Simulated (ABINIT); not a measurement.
Run report: Cu, geometry relaxation (part 3 of 3)

Cu (Fm-3m, 1 atom in the cell); Kohn-Sham DFT of a periodic cell, PBEsol, JTH PAW PBE v2.0 (ABINIT 10.8.3); cutoff 707.5 eV, 13×13×13 k-mesh, fermi-dirac of 0.05 eV. The structure derives from an entry of the Crystallography Open Database. The run did not end well.

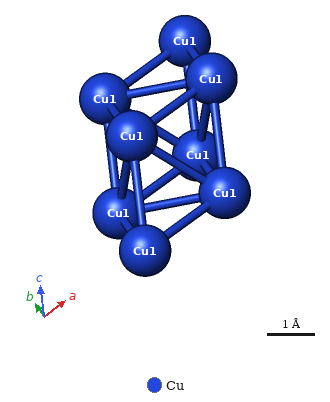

**Figure 1.** The geometry at step 4 of the log (ball-and-stick view of the cell of the calculation, seen slightly off an axis; atoms are numbered from 1 in the order of the input).

Output, continued:
```
--- !BeginCycle
iteration_state: {dtset: 1, itime: 6, icycle: 1, }
solver: {iscf: 17, nstep: 100, nline: 4, wfoptalg: 10, }
tolerances: {tolvrs: 1.00E-09, }
...

     iter   Etot(hartree)      deltaE(h)  residm     nres2
 ETOT  1  -197.85193275597    -1.979E+02 4.155E-06 5.052E-04
 ETOT  2  -197.85193368881    -9.328E-07 1.679E-08 1.132E-03
 ETOT  3  -197.85193233218     1.357E-06 1.564E-06 1.926E-05
 ETOT  4  -197.85193232594     6.245E-09 1.914E-08 1.134E-06
 ETOT  5  -197.85193232614    -2.057E-10 9.051E-10 1.694E-07
 ETOT  6  -197.85193232603     1.156E-10 1.919E-10 1.211E-09
 ETOT  7  -197.85193232604    -1.299E-11 2.537E-11 6.973E-09
 ETOT  8  -197.85193232603     9.464E-12 1.736E-11 1.312E-10

 At SCF step    8       nres2   =  1.31E-10 < tolvrs=  1.00E-09 =>converged.

 Cartesian components of stress tensor (hartree/bohr^3)
  sigma(1 1)= -9.72382029E-05  sigma(3 2)=  0.00000000E+00
  sigma(2 2)= -9.72382029E-05  sigma(3 1)=  0.00000000E+00
  sigma(3 3)= -9.72382029E-05  sigma(2 1)=  0.00000000E+00

--- !ResultsGS
iteration_state: {dtset: 1, itime: 6, icycle: 1, }
comment   : Summary of ground state results
lattice_vectors:
- [  0.0000000,   3.3516008,   3.3516008, ]
- [  3.3516008,   0.0000000,   3.3516008, ]
- [  3.3516008,   3.3516008,   0.0000000, ]
lattice_lengths: [   4.73988,    4.73988,    4.73988, ]
lattice_angles: [ 60.000,  60.000,  60.000, ] # degrees, (23, 13, 12)
lattice_volume:   7.5298593E+01
convergence: {deltae:  9.464E-12, res2:  1.312E-10, residm:  1.736E-11, diffor: null, }
etotal    :  -1.97851932E+02
entropy   :   0.00000000E+00
fermie    :   2.85945271E-01
cartesian_stress_tensor: # hartree/bohr^3
- [ -9.72382029E-05,   0.00000000E+00,   0.00000000E+00, ]
- [  0.00000000E+00,  -9.72382029E-05,   0.00000000E+00, ]
- [  0.00000000E+00,   0.00000000E+00,  -9.72382029E-05, ]
pressure_GPa:   2.8608E+00
xred      :
- [  0.0000E+00,   0.0000E+00,   0.0000E+00, Cu]
cartesian_forces: # hartree/bohr
- [ -0.00000000E+00,  -0.00000000E+00,  -0.00000000E+00, ]
force_length_stats: {min:   0.00000000E+00, max:   0.00000000E+00, mean:   0.00000000E+00, }
...

 Integrated electronic density in atomic spheres:
 ------------------------------------------------
 Atom  Sphere_radius  Integrated_density
    1        2.00090         17.39970958

---OUTPUT-----------------------------------------------------------------------

 Cartesian coordinates (xcart) [bohr]
  0.00000000000000E+00  0.00000000000000E+00  0.00000000000000E+00
 Reduced coordinates (xred)
  0.00000000000000E+00  0.00000000000000E+00  0.00000000000000E+00
 Cartesian forces (fcart) [Ha/bohr]; max,rms= 0.00000E+00 0.00000E+00 (free atoms)
 -0.00000000000000E+00 -0.00000000000000E+00 -0.00000000000000E+00
 Gradient of E wrt nuclear positions in reduced coordinates (gred)
  0.00000000000000E+00  0.00000000000000E+00  0.00000000000000E+00
 Scale of Primitive Cell (acell) [bohr]
  4.73987933131298E+00  4.73987933131299E+00  4.73987933131299E+00
 Real space primitive translations (rprimd) [bohr]
  0.00000000000000E+00  3.35160081717737E+00  3.35160081717737E+00
  3.35160081717737E+00  0.00000000000000E+00  3.35160081717737E+00
  3.35160081717737E+00  3.35160081717737E+00  0.00000000000000E+00
 Unitary Cell Volume (ucvol) [Bohr^3]=  7.52985925414171E+01
 Angles (23,13,12)= [degrees]
  6.00000000000000E+01  6.00000000000000E+01  6.00000000000000E+01
 Lengths [Bohr]
  4.73987933131298E+00  4.73987933131299E+00  4.73987933131299E+00
 Stress tensor in cartesian coordinates (strten) [Ha/bohr^3]
 -9.72382029083563E-05  0.00000000000000E+00  0.00000000000000E+00
  0.00000000000000E+00 -9.72382029081759E-05  0.00000000000000E+00
  0.00000000000000E+00  0.00000000000000E+00 -9.72382029082591E-05
 Total energy (etotal) [Ha]= -1.97851932326032E+02

 Difference of energy with previous step (new-old):
           Absolute (Ha)= 8.42168E-07
           Relative     = 4.25656E-09

--- Iteration: ( 7/60) Internal Cycle: (1/1)
--------------------------------------------------------------------------------

---SELF-CONSISTENT-FIELD CONVERGENCE--------------------------------------------

--- !BeginCycle
iteration_state: {dtset: 1, itime: 7, icycle: 1, }
solver: {iscf: 17, nstep: 100, nline: 4, wfoptalg: 10, }
tolerances: {tolvrs: 1.00E-09, }
...

     iter   Etot(hartree)      deltaE(h)  residm     nres2
 ETOT  1  -197.85779439418    -1.979E+02 9.439E+01 7.034E+00
 ETOT  2  -197.86985693416    -1.206E-02 1.437E-01 1.585E+01
 ETOT  3  -197.85197289234     1.788E-02 3.447E-02 3.967E-01
 ETOT  4  -197.85178575145     1.871E-04 2.238E-03 2.477E-02
 ETOT  5  -197.85178400356     1.748E-06 2.929E-05 3.376E-03
 ETOT  6  -197.85178147593     2.528E-06 2.519E-06 8.234E-05
 ETOT  7  -197.85178168273    -2.068E-07 1.203E-06 1.691E-04
 ETOT  8  -197.85178149334     1.894E-07 3.869E-07 4.892E-06
 ETOT  9  -197.85178148936     3.984E-09 3.432E-08 1.535E-08
 ETOT 10  -197.85178148961    -2.514E-10 1.165E-08 6.668E-09
 ETOT 11  -197.85178148961    -1.677E-12 1.587E-09 1.463E-09
 ETOT 12  -197.85178148961     5.400E-13 5.502E-10 3.086E-10

 At SCF step   12       nres2   =  3.09E-10 < tolvrs=  1.00E-09 =>converged.

 Cartesian components of stress tensor (hartree/bohr^3)
  sigma(1 1)= -1.90246287E-04  sigma(3 2)=  0.00000000E+00
  sigma(2 2)= -1.90246287E-04  sigma(3 1)=  0.00000000E+00
  sigma(3 3)= -1.90246287E-04  sigma(2 1)=  0.00000000E+00

--- !ResultsGS
iteration_state: {dtset: 1, itime: 7, icycle: 1, }
comment   : Summary of ground state results
lattice_vectors:
- [  0.0000000,   3.3358539,   3.3358539, ]
- [  3.3358539,   0.0000000,   3.3358539, ]
- [  3.3358539,   3.3358539,   0.0000000, ]
lattice_lengths: [   4.71761,    4.71761,    4.71761, ]
lattice_angles: [ 60.000,  60.000,  60.000, ] # degrees, (23, 13, 12)
lattice_volume:   7.4242240E+01
convergence: {deltae:  5.400E-13, res2:  3.086E-10, residm:  5.502E-10, diffor: null, }
etotal    :  -1.97851781E+02
entropy   :   0.00000000E+00
fermie    :   2.92610592E-01
cartesian_stress_tensor: # hartree/bohr^3
- [ -1.90246287E-04,   0.00000000E+00,   0.00000000E+00, ]
- [  0.00000000E+00,  -1.90246287E-04,   0.00000000E+00, ]
- [  0.00000000E+00,   0.00000000E+00,  -1.90246287E-04, ]
pressure_GPa:   5.5972E+00
xred      :
- [  0.0000E+00,   0.0000E+00,   0.0000E+00, Cu]
cartesian_forces: # hartree/bohr
- [ -0.00000000E+00,  -0.00000000E+00,  -0.00000000E+00, ]
force_length_stats: {min:   0.00000000E+00, max:   0.00000000E+00, mean:   0.00000000E+00, }
...

 Integrated electronic density in atomic spheres:
 ------------------------------------------------
 Atom  Sphere_radius  Integrated_density
    1        2.00090         17.40757012

---OUTPUT-----------------------------------------------------------------------

 Cartesian coordinates (xcart) [bohr]
  0.00000000000000E+00  0.00000000000000E+00  0.00000000000000E+00
 Reduced coordinates (xred)
  0.00000000000000E+00  0.00000000000000E+00  0.00000000000000E+00
 Cartesian forces (fcart) [Ha/bohr]; max,rms= 0.00000E+00 0.00000E+00 (free atoms)
 -0.00000000000000E+00 -0.00000000000000E+00 -0.00000000000000E+00
 Gradient of E wrt nuclear positions in reduced coordinates (gred)
  0.00000000000000E+00  0.00000000000000E+00  0.00000000000000E+00
 Scale of Primitive Cell (acell) [bohr]
  4.71760984963676E+00  4.71760984963676E+00  4.71760984963676E+00
 Real space primitive translations (rprimd) [bohr]
  0.00000000000000E+00  3.33585391567060E+00  3.33585391567060E+00
  3.33585391567060E+00  0.00000000000000E+00  3.33585391567060E+00
  3.33585391567060E+00  3.33585391567060E+00  0.00000000000000E+00
 Unitary Cell Volume (ucvol) [Bohr^3]=  7.42422399952934E+01
 Angles (23,13,12)= [degrees]
  6.00000000000000E+01  6.00000000000000E+01  6.00000000000000E+01
 Lengths [Bohr]
  4.71760984963676E+00  4.71760984963676E+00  4.71760984963676E+00
 Stress tensor in cartesian coordinates (strten) [Ha/bohr^3]
 -1.90246286600998E-04  0.00000000000000E+00  0.00000000000000E+00
  0.00000000000000E+00 -1.90246286601081E-04  0.00000000000000E+00
  0.00000000000000E+00  0.00000000000000E+00 -1.90246286601137E-04
 Total energy (etotal) [Ha]= -1.97851781489609E+02

 Difference of energy with previous step (new-old):
           Absolute (Ha)= 1.50836E-04
           Relative     = 7.62371E-07

--- Iteration: ( 8/60) Internal Cycle: (1/1)
--------------------------------------------------------------------------------

---SELF-CONSISTENT-FIELD CONVERGENCE--------------------------------------------

--- !BeginCycle
iteration_state: {dtset: 1, itime: 8, icycle: 1, }
solver: {iscf: 17, nstep: 100, nline: 4, wfoptalg: 10, }
tolerances: {tolvrs: 1.00E-09, }
...

     iter   Etot(hartree)      deltaE(h)  residm     nres2
 ETOT  1  -197.85485911344    -1.979E+02 3.634E-03 3.588E+00
 ETOT  2  -197.86152745638    -6.668E-03 4.162E-05 7.697E+00
 ETOT  3  -197.85191229955     9.615E-03 1.095E-02 1.011E-01
 ETOT  4  -197.85189175959     2.054E-05 1.284E-04 5.551E-03
 ETOT  5  -197.85189458629    -2.827E-06 3.662E-06 7.879E-04
 ETOT  6  -197.85189408766     4.986E-07 1.034E-06 3.242E-06
 ETOT  7  -197.85189413231    -4.465E-08 1.182E-07 2.073E-05
 ETOT  8  -197.85189410873     2.358E-08 5.536E-08 7.157E-08
 ETOT  9  -197.85189410920    -4.738E-10 5.549E-09 2.370E-08
 ETOT 10  -197.85189410918     2.419E-11 2.855E-09 1.870E-09
 ETOT 11  -197.85189410918     1.506E-12 3.361E-10 2.787E-10

 At SCF step   11       nres2   =  2.79E-10 < tolvrs=  1.00E-09 =>converged.

 Cartesian components of stress tensor (hartree/bohr^3)
  sigma(1 1)= -1.26466418E-04  sigma(3 2)=  0.00000000E+00
  sigma(2 2)= -1.26466418E-04  sigma(3 1)=  0.00000000E+00
  sigma(3 3)= -1.26466418E-04  sigma(2 1)=  0.00000000E+00

--- !ResultsGS
iteration_state: {dtset: 1, itime: 8, icycle: 1, }
comment   : Summary of ground state results
lattice_vectors:
- [  0.0000000,   3.3465072,   3.3465072, ]
- [  3.3465072,   0.0000000,   3.3465072, ]
- [  3.3465072,   3.3465072,   0.0000000, ]
lattice_lengths: [   4.73268,    4.73268,    4.73268, ]
lattice_angles: [ 60.000,  60.000,  60.000, ] # degrees, (23, 13, 12)
lattice_volume:   7.4955809E+01
convergence: {deltae:  1.506E-12, res2:  2.787E-10, residm:  3.361E-10, diffor: null, }
etotal    :  -1.97851894E+02
entropy   :   0.00000000E+00
fermie    :   2.88087390E-01
cartesian_stress_tensor: # hartree/bohr^3
- [ -1.26466418E-04,   0.00000000E+00,   0.00000000E+00, ]
- [  0.00000000E+00,  -1.26466418E-04,   0.00000000E+00, ]
- [  0.00000000E+00,   0.00000000E+00,  -1.26466418E-04, ]
pressure_GPa:   3.7208E+00
xred      :
- [  0.0000E+00,   0.0000E+00,   0.0000E+00, Cu]
cartesian_forces: # hartree/bohr
- [ -0.00000000E+00,  -0.00000000E+00,  -0.00000000E+00, ]
force_length_stats: {min:   0.00000000E+00, max:   0.00000000E+00, mean:   0.00000000E+00, }
...

 Integrated electronic density in atomic spheres:
 ------------------------------------------------
 Atom  Sphere_radius  Integrated_density
    1        2.00090         17.40328974

---OUTPUT-----------------------------------------------------------------------

 Cartesian coordinates (xcart) [bohr]
  0.00000000000000E+00  0.00000000000000E+00  0.00000000000000E+00
 Reduced coordinates (xred)
  0.00000000000000E+00  0.00000000000000E+00  0.00000000000000E+00
 Cartesian forces (fcart) [Ha/bohr]; max,rms= 0.00000E+00 0.00000E+00 (free atoms)
 -0.00000000000000E+00 -0.00000000000000E+00 -0.00000000000000E+00
 Gradient of E wrt nuclear positions in reduced coordinates (gred)
  0.00000000000000E+00  0.00000000000000E+00  0.00000000000000E+00
 Scale of Primitive Cell (acell) [bohr]
  4.73267589995818E+00  4.73267589995818E+00  4.73267589995818E+00
 Real space primitive translations (rprimd) [bohr]
  0.00000000000000E+00  3.34650722201857E+00  3.34650722201857E+00
  3.34650722201857E+00  0.00000000000000E+00  3.34650722201857E+00
  3.34650722201858E+00  3.34650722201858E+00  0.00000000000000E+00
 Unitary Cell Volume (ucvol) [Bohr^3]=  7.49558089193108E+01
 Angles (23,13,12)= [degrees]
  6.00000000000000E+01  6.00000000000000E+01  6.00000000000000E+01
 Lengths [Bohr]
  4.73267589995818E+00  4.73267589995818E+00  4.73267589995818E+00
 Stress tensor in cartesian coordinates (strten) [Ha/bohr^3]
 -1.26466417734894E-04  0.00000000000000E+00  0.00000000000000E+00
  0.00000000000000E+00 -1.26466417734838E-04  0.00000000000000E+00
  0.00000000000000E+00  0.00000000000000E+00 -1.26466417734783E-04
 Total energy (etotal) [Ha]= -1.97851894109177E+02

 Difference of energy with previous step (new-old):
           Absolute (Ha)=-1.12620E-04
           Relative     =-5.69212E-07

--- !Ionmov22Error
message: |
    Lbfgs routine failed. Returned value: 0
    Restart your calculation from last step or try a different ionmov
...
```

Trajectory as extended XYZ (Å, eV, eV/Å), 8 frames, from step=0 to step=7:
```
1
Lattice="0.0000 1.8075 1.8075 1.8075 0.0000 1.8075 1.8075 1.8075 0.0000" Properties=species:S:1:pos:R:3:forces:R:3 step=0 energy=-5383.81758
Cu    0.0000    0.0000    0.0000    0.0000   0.0000   0.0000
1
Lattice="0.0000 1.7777 1.7777 1.7777 0.0000 1.7777 1.7777 1.7777 0.0000" Properties=species:S:1:pos:R:3:forces:R:3 step=1 energy=-5383.82642
Cu    0.0000    0.0000    0.0000    0.0000   0.0000   0.0000
1
Lattice="0.0000 1.7485 1.7485 1.7485 0.0000 1.7485 1.7485 1.7485 0.0000" Properties=species:S:1:pos:R:3:forces:R:3 step=2 energy=-5383.80478
Cu    0.0000    0.0000    0.0000    0.0000   0.0000   0.0000
1
Lattice="0.0000 1.7742 1.7742 1.7742 0.0000 1.7742 1.7742 1.7742 0.0000" Properties=species:S:1:pos:R:3:forces:R:3 step=3 energy=-5383.82556
Cu    0.0000    0.0000    0.0000    0.0000   0.0000   0.0000
1
Lattice="0.0000 1.7737 1.7737 1.7737 0.0000 1.7737 1.7737 1.7737 0.0000" Properties=species:S:1:pos:R:3:forces:R:3 step=4 energy=-5383.82537
Cu    0.0000    0.0000    0.0000    0.0000   0.0000   0.0000
1
Lattice="0.0000 1.7736 1.7736 1.7736 0.0000 1.7736 1.7736 1.7736 0.0000" Properties=species:S:1:pos:R:3:forces:R:3 step=5 energy=-5383.82535
Cu    0.0000    0.0000    0.0000    0.0000   0.0000   0.0000
1
Lattice="0.0000 1.7653 1.7653 1.7653 0.0000 1.7653 1.7653 1.7653 0.0000" Properties=species:S:1:pos:R:3:forces:R:3 step=6 energy=-5383.82125
Cu    0.0000    0.0000    0.0000    0.0000   0.0000   0.0000
1
Lattice="0.0000 1.7709 1.7709 1.7709 0.0000 1.7709 1.7709 1.7709 0.0000" Properties=species:S:1:pos:R:3:forces:R:3 step=7 energy=-5383.82431
Cu    0.0000    0.0000    0.0000    0.0000   0.0000   0.0000
```

This output came from the following input.

Input:
```
# Pseudopotentials
pp_dirpath "./"
pseudos "Cu.GGA_PBE-JTH.xml"

# Structure
acell 3*1.0 Angstrom
rprim
     0.0000000000     1.8075000000     1.8075000000
     1.8075000000     0.0000000000     1.8075000000
     1.8075000000     1.8075000000     0.0000000000
ntypat 1
znucl 29
natom 1
typat 1
xred
     0.0000000000     0.0000000000     0.0000000000
chkprim 0
chksymtnons 0
tolsym 1.0e-6

# Plane-wave basis
ecut 26.0
pawecutdg 48.0
pawxcdev 0

# k points
kptopt 1
ngkpt 13 13 13
nshiftk 1
shiftk 0.0 0.0 0.0

# Exchange and correlation
ixc -116133

# Bands and occupations
nband 14
occopt 3
tsmear 0.05 eV

# SCF cycle
nstep 100
tolvrs 1.0e-9

# Output
iomode 3
prtwf 0
prtden 0
prteig 0
prtebands 0
enunit 2

# Relaxation
ionmov 22
ntime 60
tolmxf 0.0002
optcell 2
dilatmx 1.08
ecutsm 0.5
strtarget 3*-3.398931e-04 3*0.0
```

Run as:
```bash
abinit run.abi > log 2>&1
```

What the run reported:

| quantity | value |
| --- | --- |
| outcome | ended with an error |
| space group (tolerance 0.01 Å) | Fm-3m (225) |
| electrons treated | 19 |
| free energy | −5383.8243 eV |
| gap on the k-point mesh | none (metallic) |
| pressure | 3.72 GPa |
| final volume | 11.11 Å³ |
| largest force (length of the vector) at the end | under 0.001 eV/Å |
| final cell | a = 2.504 Å, b = 2.504 Å, c = 2.504 Å, α = 60.00°, β = 60.00°, γ = 60.00° |
| hardware | 1 thread of AMD EPYC (Zen 3), 192 GiB of memory available, shared host |
| wall time | 2.8 min |
| peak memory | 0.11 GiB |

Diagnosis:

The run ended with an error.
